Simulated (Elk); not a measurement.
**Energy of ZnS along an even scaling of the cell**

System: ZnS (F-43m, 2 atoms in the cell).
Method: Kohn-Sham DFT of a periodic cell, BLYP, APW+lo converged, no spin polarisation (Elk 11.2.3 (patched build)).

The 7 runs differ only in the geometry, by an even scaling of the cell at fixed fractional positions. The structure derives from an entry of the Crystallography Open Database.

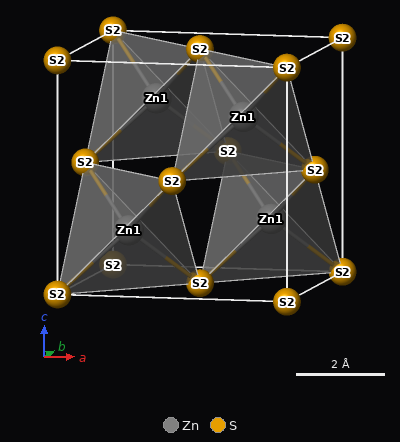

Figure 1. The structure of run 4 (polyhedral view of the cell 4 times as large as that of the calculation, set on its symmetry axes, seen slightly off an axis; polyhedra are completed across the faces of the cell; atoms are numbered from 1 in the order of the input). An atom can appear more than once, as a periodic image.

**Input of run 4**
```
tasks
  0

xctype
  100 106 131

rgkmax
  10.0

gmaxvr
  20.0

lmaxapw
  10

lmaxo
  8

nrmtscf
  1.5

nxlo
  2

lorbcnd
  .true.

nempty
  8

epspot
  1e-06

epsengy
  1e-05

maxscl
  120

stype
  3

swidth
  0.001837466

tforce
  .true.

sppath
  './'

avec
  0.00000000000 5.10603998874 5.10603998874
  5.10603998874 0.00000000000 5.10603998874
  5.10603998874 5.10603998874 0.00000000000

atoms
  2
  'Zn.in'
  1
  0.7500000000 0.7500000000 0.7500000000   0.000 0.000 0.000
  'S.in'
  1
  0.0000000000 0.0000000000 0.0000000000   0.000 0.000 0.000

ngridk
  9 9 9
```

Command:
```bash
OMP_NUM_THREADS=2 elk
```

Run 2 differs from it as follows:
```diff
-  0.00000000000 5.10603998874 5.10603998874
-  5.10603998874 0.00000000000 5.10603998874
-  5.10603998874 5.10603998874 0.00000000000
+  0.00000000000 5.03703098883 5.03703098883
+  5.03703098883 0.00000000000 5.03703098883
+  5.03703098883 5.03703098883 0.00000000000
```

**Results, with one run withheld**

```csv
run,volume per atom (Å³),"free energy per atom, from the lowest run given (meV)",gap on the mesh (eV)
1,18.543,84.34,2.38
2,18.938,?,?
3,19.332,38.97,2.19
4,19.727,23.41,2.09
5,20.121,11.99,2.00
6,20.516,4.29,1.91
7,20.910,0.00,1.83
```

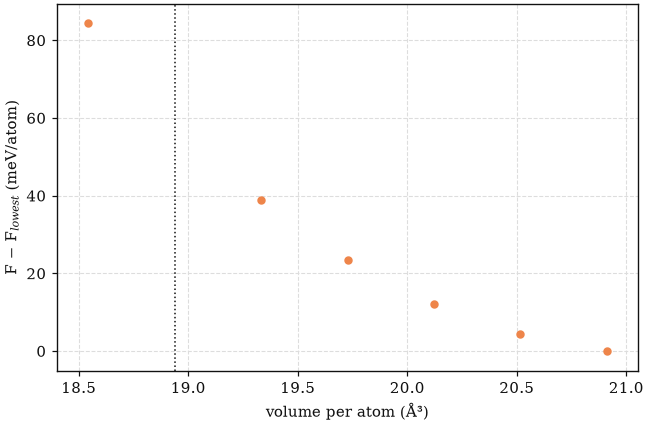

Figure 2. Free energy per atom of the runs given; the dotted line marks run 2.

Fit the runs given and predict run 2.

A cubic polynomial in V^(−2/3) (the Birch–Murnaghan form), fitted to the 6 runs given, misses them by at most 0.01 meV per atom. With x = V^(−2/3) − 0.13648 Å⁻², it reads F = 19.93 + 6806.9 x + 5.5142e+05 x² + 7.5289e+05 x³ (meV per atom). At run 2 it gives 59.09 meV per atom, and the run itself gives 59.10. The fit has no minimum inside this range. The gap on the mesh goes, without turning, from 2.38 eV in run 1 to 1.83 eV in run 7; run 2 has 2.28 eV. These are gaps of this functional on this mesh, which can miss the band edges; they aren't the measured gap.

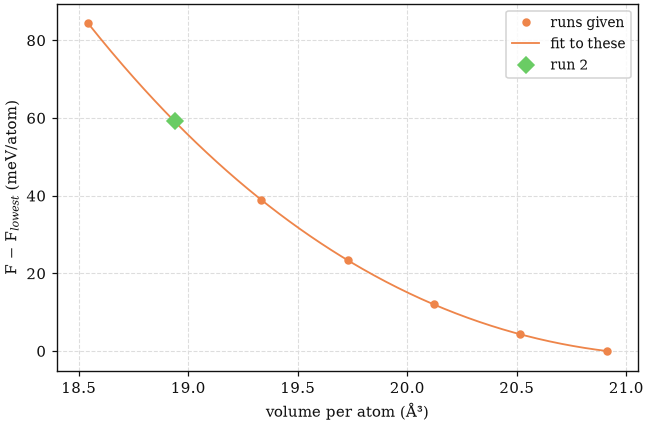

Figure 3. The fit and the withheld run.

**End of the output (run 2)**
```
[...]
 interstitial                :    3.549736050
 muffin-tins (core leakage)
  species : 1 (Zn)
   atom 1                    :    28.52182138     (  0.3397140379E-03)
  species : 2 (S)
   atom 1                    :    13.92844257     (  0.3053658892E-03)
 total in muffin-tins        :    42.45026395
 total calculated charge     :    45.99941283
 total charge                :    46.00000000
 error                       :   0.5871688833E-03

┌──────────────────────────────┐
│ Self-consistent loop stopped │
└──────────────────────────────┘

Warning : core states of species 1 leak from the muffin-tin :   0.3397140379E-03

Warning : core states of species 2 leak from the muffin-tin :   0.3053658892E-03

Wrote STATE.OUT

Warning : forces can be off the total's slope at a low rgkmax or by a GGA

Forces :
 species :    1 (Zn)
  atom :    1
   Hellmann-Feynman          :     0.00000000    0.00000000    0.00000000
   IBS                       :     0.00000000   -0.00000000   -0.00000000
   total force               :     0.00000000    0.00000000   -0.00000000
   total magnitude           :     0.00000000
 species :    2 (S)
  atom :    1
   Hellmann-Feynman          :    -0.00000000   -0.00000000   -0.00000000
   IBS                       :     0.00000000    0.00000000    0.00000000
   total force               :     0.00000000   -0.00000000    0.00000000
   total magnitude           :     0.00000000
```

Warnings of the run: core states of species 1 leak from the muffin-tin; core states of species 2 leak from the muffin-tin; forces can be off the total's slope: 2 to 8 per cent in diamond at rgkmax 7 and under, 4e-4 Ha/bohr in iron by PBE: check them with a larger rgkmax.

Timing: 7 timed runs behind this (BLYP equation of state; inputs of 2 atoms) needed 3.8 to 4.5 min of wall time each (median 4.2 min), on 2 threads of Arm Neoverse V1. The hosts were shared, so the times are rough.
